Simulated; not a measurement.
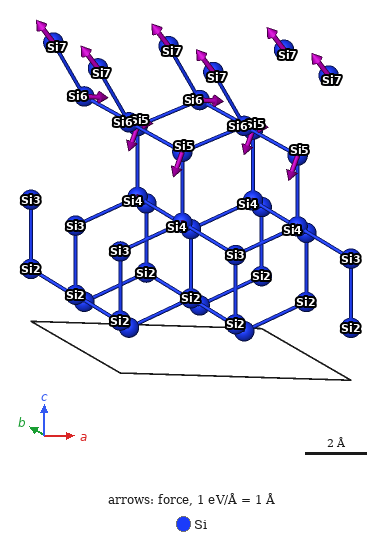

Starting geometry of a slab of composition Si (cut from the Fd-3m phase) with the computed forces as purple arrows. Style: ball-and-stick. Shown: the 2 × 2 repeat of the cell, outlined in the plane, without the vacuum, slightly off an axis.

Case: Si put at a bridge Si-Si site. The slab is the (1 1 1) face of Si with Si on it. 3 atoms are held fixed.

The calculation used DFT PBEsol, scalar-relativistic, plane waves, PAW. Settings: plane-wave cutoff 420 eV; k-point mesh 9 × 9 × 1; occupations gaussian; smearing width 0.05 eV; collinear spin; dipole correction; atoms relaxed in a fixed cell; force threshold 0.03 eV/Å; at most 70 steps.

What follows when this structure is relaxed?

Answer. It isn't relaxed: the largest force vector, on a Si atom, is 1.04 eV/Å. The final displacements have little in common with the starting forces (cosine between the two patterns 0.23). The atom that moves furthest is a Si atom (1.18 Å at 76° to the normal (−c side)). The lattice vectors keep their values. Among the contacts that change: Si–Si 3.518 → 2.622 Å, Si–Si 2.318 → 2.767 Å, Si–Si 2.840 → 2.489 Å, Si–Si 2.235 → 2.414 Å. Bond angles that change, for instance: Si–Si–Si 77.1° → 56.9°, Si–Si–Si 106.9° → 123.7°, Si–Si–Si 111.9° → 95.6°. After 13 accepted moves (16 points after the start) the energy has fallen by 0.537 eV per cell of the calculation. Largest force component left free by the constraints: 0.85 eV/Å at the start, 0.023 eV/Å at the end. The line search rejected the trial steps at points 10, 15 of the run, counted from 0. 1 step only repeated the SCF at the same geometry. The forces were under the threshold at step 8 (counted from 0), but the run went on from there.

Limits of the set-up: the periodic images lie only 3.8 Å apart, so the values are limited by the cell's size.

Timing: a run of the PBEsol relaxation behind this (7 atoms in its input) took 19 min on one thread of Intel Xeon at 2.7 GHz, with a peak memory of 0.74 GiB. Launch command: `dft run input.yaml --threads 1 --pin off --max-ram 2560MiB --backend cpu --events-out ev --progress --plain --runs-dir out`. The host was shared, so the time is rough. The program was a development build.
